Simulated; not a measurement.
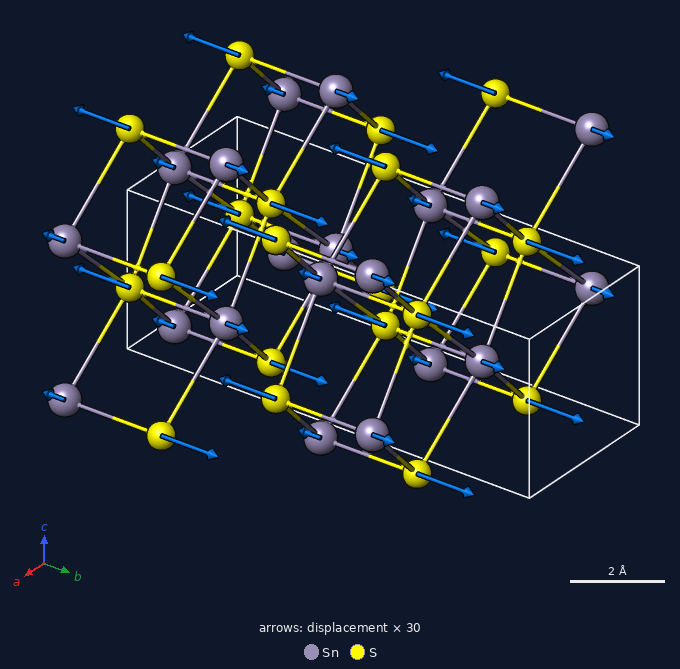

A relaxation of solid SnS (set up in Cmcm). The starting structure is drawn; blue arrows show the displacements (the part carried along by the change of the cell is left out), 30 times their true length.

A ball-and-stick model of the conventional cell (2 times the calculation's cell), repeated 2 × 1 × 2 with one cell outlined, seen from a free direction. Lengths and directions refer to the drawn axes.

Case: relaxed at 25 GPa.

All numbers below come from DFT PBE+D3(BJ), scalar-relativistic, plane waves, PAW.

Input
```yaml
crystal:
  lattice:
    - [1.9593206331, -5.3544289125, 0.0]
    - [1.9593206331, 5.3544289125, 0.0]
    - [0.0, 0.0, 3.913181891]
  atoms:
    - { symbol: Sn, position: [0.8825051334, 0.1174948666, 0.25] }
    - { symbol: Sn, position: [0.1174948666, 0.8825051334, 0.75] }
    - { symbol: S, position: [0.6425889531, 0.3574110469, 0.25] }
    - { symbol: S, position: [0.3574110469, 0.6425889531, 0.75] }
basis:
  ecutwfc: 420
kpoints:
  mp_grid: { grid: [12, 12, 12] }
hamiltonian:
  xc: pbe
  dispersion: d3bj
scf:
  occupations: { method: gaussian, width: 0.02 }
output:
  forces: true
  stress: true
  eigenvalues: true
relax:
  adjacent_minimum: "off"
  f_tol: 0.001
  max_steps: 60
  cell: { stress_tol: 0.02, p_target: 25.0 }
```

Command:
```bash
dft run input.yaml --threads 2 --pin off --max-ram 7168MiB --backend cpu --events-out ev --progress --plain --runs-dir out
```

**Atoms of which element are displaced furthest, and by how much?**

Sulfur: up to 0.052 Å, against 0.021 Å for tin.

**What did the optimiser do to the structure, and how much energy did it gain?**

After 6 accepted moves (7 points after the start) the energy has risen by 268 meV per atom. With the target pressure of 25 GPa, the enthalpy E + pV changes by −165 meV per atom. Largest force component: 0.00073 eV/Å at the start, 0.00049 eV/Å at the end. The pressure goes from 8.00 to 24.99 GPa. The SCF was repeated once at an unchanged geometry on a basis and grid sized afresh for the cell, which shifted the energy by 0.9 meV per atom at most. The largest moves relative to the cell, 0.052 Å, are those of S3 and S4. S4 goes along −b. Largest moves by element: S 0.052 Å, Sn 0.021 Å. The volume changes by −13.5 %, with a 3.919 → 3.773 Å (−3.7 %), b 10.709 → 10.126 Å (−5.4 %), c 3.913 → 3.716 Å (−5.0 %). Near-neighbour distances that change, for instance: Sn1–S4 2.782 → 2.658 Å, Sn1–S3 2.569 → 2.503 Å. The space group stays Cmcm (No. 63).

Timing: the PBE+D3(BJ) cell relaxation behind this (4 atoms in its input) took 35 s of wall time on 2 threads of AMD EPYC 9R45 (Zen 5), with a peak memory of 0.81 GiB. The host was shared, so the time is rough. The program was a development build.
